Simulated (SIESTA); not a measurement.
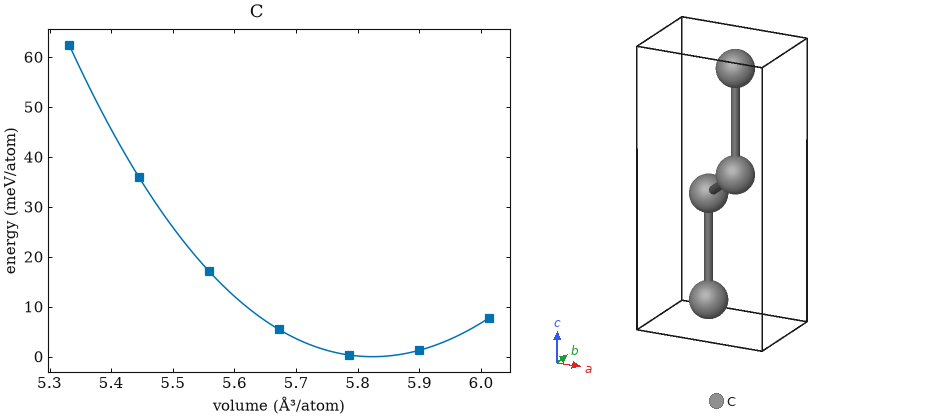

The figure shows the energy against volume for C, space group P6_3/mmc (No. 194). The conventional cell is drawn beside the plot.

Starting cell:
```yaml
crystal:
  lattice:
    - [2.52210, 0.00000, 0.00000]
    - [-1.26105, 2.18420, 0.00000]
    - [0.00000, 0.00000, 4.11860]
  atoms:
    - { symbol: C, position: [0.66667, 0.33333, 0.93750] }
    - { symbol: C, position: [0.33333, 0.66667, 0.43750] }
    - { symbol: C, position: [0.66667, 0.33333, 0.56250] }
    - { symbol: C, position: [0.33333, 0.66667, 0.06250] }
```

Computed with SIESTA 5.4.2: DFT in numerical atomic orbitals with pseudopotentials, no spin polarisation; energies at scaled volumes of the given cell, shape and fractions fixed, counted from the fit's minimum, third-order Birch-Murnaghan fit. Level: PBE.

- k mesh: 12×12×7
- occupations: Fermi–Dirac
- smearing width: 0.05 eV
- potentials: PseudoDojo 0.4 standard, converted to PSML, two zetas on semicore shells
- program settings: basis DZP, mesh cutoff 500 Ry

From this curve and the settings, what does the calculation give for the pressure at the same points?

The pressure falls from 43.31 GPa at volume 5.3318 Å³/atom to −12.81 GPa at 6.0124 Å³/atom, and changes sign near 5.82 Å³/atom.

```json
{"volume (Å³/atom)": "5.3318", "pressure (GPa)": "43.31"}
{"volume (Å³/atom)": "5.4452", "pressure (GPa)": "31.86"}
{"volume (Å³/atom)": "5.5587", "pressure (GPa)": "21.38"}
{"volume (Å³/atom)": "5.6721", "pressure (GPa)": "11.70"}
{"volume (Å³/atom)": "5.7856", "pressure (GPa)": "2.80"}
{"volume (Å³/atom)": "5.8990", "pressure (GPa)": "-5.34"}
{"volume (Å³/atom)": "6.0124", "pressure (GPa)": "-12.81"}
```

Keep in mind: mulliken charges mean little with such far-reaching orbitals; the atomic fractions, and in a volume scan the shape, are frozen while scaling, which makes layered, chain and framework solids too stiff.

Run time: a run of the PBE equation of state behind this (4 atoms in its input) needed 12 min of wall time on one thread of Intel Xeon at 2.7 GHz. The host was shared with other jobs.
